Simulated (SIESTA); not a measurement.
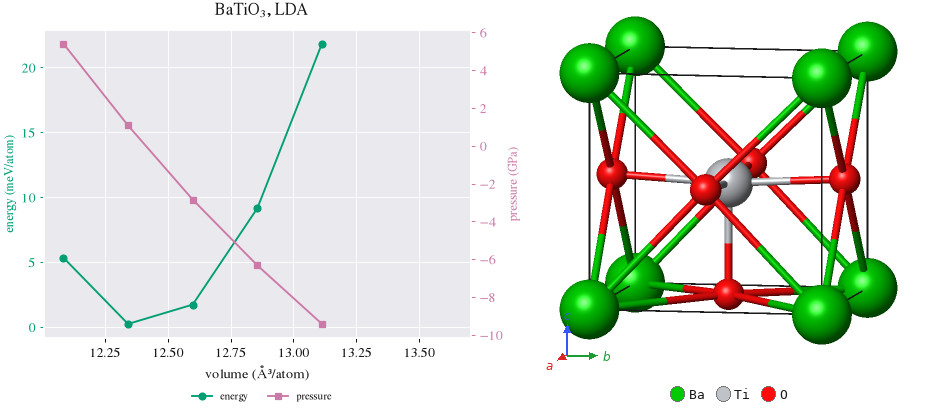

The figure shows the energy and pressure against volume for BaTiO₃, space group P4mm (No. 99). The conventional cell is drawn beside the plot.

Cell as given: a = 4.000 Å, b = 4.000 Å, c = 4.018 Å, α = 90.00°, β = 90.00°, γ = 90.00°; 5 atoms.

Method: DFT in numerical atomic orbitals with pseudopotentials, no spin polarisation; energies at scaled volumes of the given cell, shape and fractions fixed, counted from the fit's minimum, third-order Birch-Murnaghan fit (SIESTA 5.4.2). Level: LDA.

```json
{"setting": "k mesh", "value": "5×5×5"}
{"setting": "occupations", "value": "Fermi–Dirac"}
{"setting": "smearing width", "value": "0.05 eV"}
{"setting": "potentials", "value": "PseudoDojo 0.4 standard, converted to PSML, two zetas on semicore shells"}
{"setting": "program settings", "value": "basis DZP, mesh cutoff 800 Ry"}
```

The points at volume 13.37 Å³/atom and 13.63 Å³/atom are left out of the plot. What values does the calculation give there?

| volume (Å³/atom) | energy (meV/atom) | pressure (GPa) |
| --- | --- | --- |
| 13.37 | 39.23 | −12.16 |
| 13.63 | 60.73 | −14.60 |

Caveats: mulliken charges mean little with such far-reaching orbitals; the atomic fractions, and in a volume scan the shape, are frozen while scaling, which makes layered, chain and framework solids too stiff.

Time and hardware: a run of the LDA equation of state behind this (5 atoms in its input) took 34 min (wall time) on one thread of Intel Xeon at 2.5 GHz (Skylake/Cascade Lake). The host was shared, so the time is rough.
